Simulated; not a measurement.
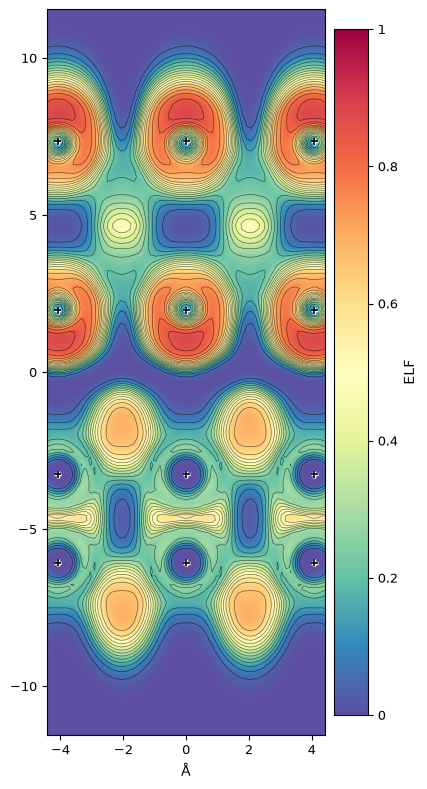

The ELF on a plane through atoms (crosses mark nuclei in the plane).

These are results of an electronic-structure code, DFT PBE, scalar-relativistic, plane waves, PAW, not measurements.

Candidates:
A. AgClO4, a = 4.99 Å, b = 4.99 Å, c = 7.69 Å, α = 90.00°, β = 90.00°, γ = 90.00°. Space group I-42m; changed on purpose from its base cell (volume × 1.06, shape and atoms relaxed).
B. InSe (slab), a = 4.09 Å, b = 4.09 Å, c = 53.32 Å, α = 90.00°, β = 90.00°, γ = 120.00°. 

> Which system is this?

Candidate B: InSe on the (100) plane of the calculation cell, a cut from vacuum to vacuum, which holds In and Se. In–In (2.83 Å): the ELF reaches about 0.60 near the midpoint.

Timing: of two timed runs behind this, the shorter took 29 s of wall time and the longer 3.9 min, on 2 to 4 threads of Intel Xeon Platinum 8259CL (Skylake/Cascade Lake) or Intel Xeon Platinum 8375C (Ice Lake). Shared hosts; development build.
